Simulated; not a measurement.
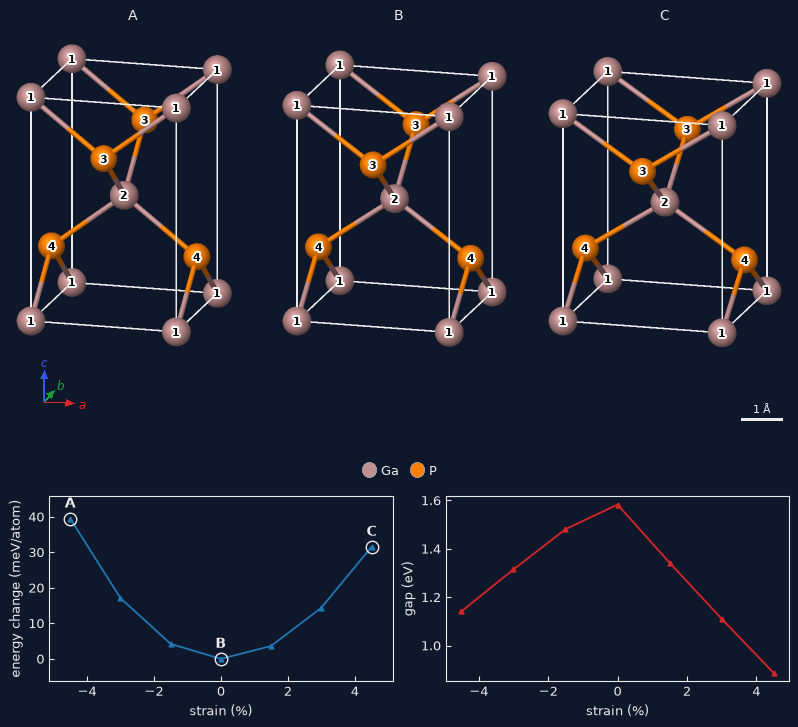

Members of a series of calculations on a crystal of GaP (set up in F-43m), marked on the first curve. Style: ball-and-stick. Shown: the cell of the calculation, slightly off an axis.

Level of theory: DFT PBE, scalar-relativistic, plane waves, PAW. Settings: plane-wave cutoff 420 eV; k-point mesh 8 × 8 × 6; occupations gaussian; smearing width 0.02 eV; no spin polarisation.

Describe the series.

Biaxial strain in the a–b plane, c and atoms relaxed. A (strain −4.5 %): energy change 39.5 meV/atom, volume 19.73 Å³ per atom, gap 1.14 eV. B (strain 0.0 %): energy change 0.0 meV/atom, volume 20.85 Å³ per atom, gap 1.58 eV. C (strain 4.5 %): energy change 31.5 meV/atom, volume 21.90 Å³ per atom, gap 0.89 eV. The rest compares A with C. The volume changes by +11.0 %, with a = b 3.718 → 4.068 Å (+9.4 %), c 5.711 → 5.294 Å (−7.3 %). Some distances before and after: Ga–P 2.344 → 2.427 Å.

Cost: 7 of the runs behind this (inputs of 4 atoms) needed 8.1 to 45 s of wall time each (median 39 s), on one thread of Intel Xeon Platinum 8488C (Sapphire Rapids). The hosts were shared, and the program was a development build.
